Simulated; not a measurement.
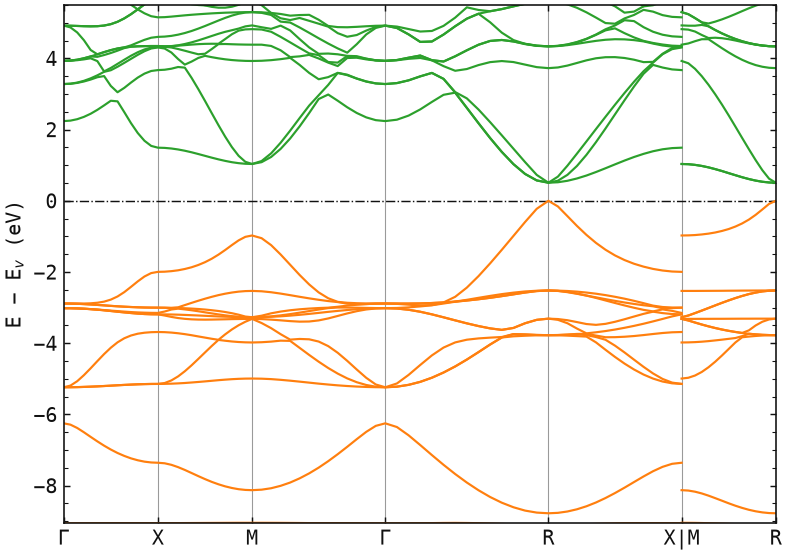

Band structure. Energies are counted from the top of the valence band.

Which system does the plot belong to?
A. cubic perovskite-type CsPbBr₃, space group Pm-3m, 5 atoms in the cell (cubic a = 5.870 Å); r2SCAN
B. BaTiO₃, space group Amm2, 5 atoms in the primitive cell (a = 3.99 Å, b = 4.02 Å, c = 4.02 Å, α = 89.83°, β = 90.00°, γ = 90.00°); PBE
C. cubic perovskite-type CsSnBr₃, space group Pm-3m (No. 221), 5 atoms in the cell (cubic a = 5.839 Å); PBE

C. A semiconductor. The gap along this path is 0.51 eV and direct: both edges lie at R. The top valence level at R is a single band, not degenerate (spin aside). The top valence band spans 2.9 eV and the lowest conduction band 2.5 eV. A simple cubic lattice: the path Γ–X–M–Γ–R–X|M–R runs through the special points of its Brillouin zone.

Level of theory: PBE, built-in PAW, no spin polarisation, no spin-orbit coupling, 5×5×5 k mesh, 420 eV cutoff.

Spin-orbit coupling is left out, which matters for Sn and Br. LDA, GGA and most meta-GGA functionals understate gaps. The cell is a database's computed one.

Wall times with 5 atoms in the input: PBE band structure (2 runs), 20 to 28 s each on one thread of Intel Xeon at 2.3 GHz; r2SCAN band structure, 49 s on 2 threads of Intel Xeon at 2.5 GHz (Skylake/Cascade Lake). Each time covers all that its run computed. The hosts were shared, so the times are rough. The program was a development build.
